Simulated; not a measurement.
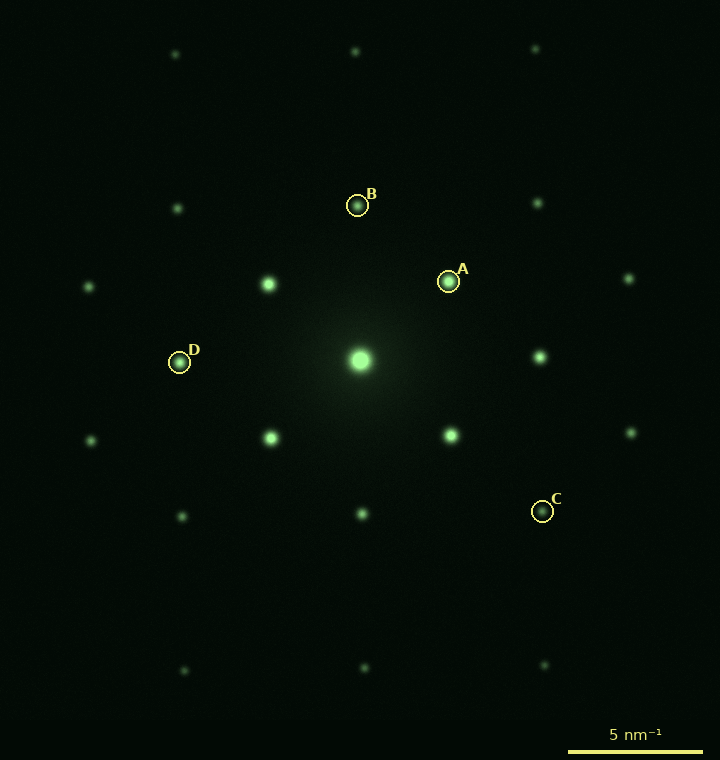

Kinematic zone-axis pattern, calculated for 120 keV electrons with B = 0.8 Å². The zone axis points towards the electron source and the pattern is seen from the source side.

Ti, space group P6_3/mmc (No. 194), a = 2.96 Å, c = 4.69 Å (hexagonal axes). Structure: the end point of a relaxation with DFT, BLYP, plane waves (420 eV) with PAW, scalar-relativistic.

```json
{"atom": "Ti", "site": "2c", "symmetry": "-6m2", "x": "0.3333", "y": "0.6667", "z": "0.2500"}
```

Spot A is indexed -1 1 1 and spot B -1 0 2.

> What are the indices of the remaining marked spots?

C = 2A − 2B = 0 2 -2 (d = 1.125 Å). D = −2A + B = 1 -2 0 (d = 1.481 Å).

> Give [uvw].

The cross product of A and B is parallel to [211]; every spot obeys hu + kv + lw = 0.

> What are the spacings of A and B and the angle between them?

d(A) = 2.251 Å, d(B) = 1.731 Å, and the angle is 49.4°.

Timing: the BLYP relaxation behind this (2 atoms in its input) needed 19 s of wall time on one thread (processor not recorded). The program was a development build.
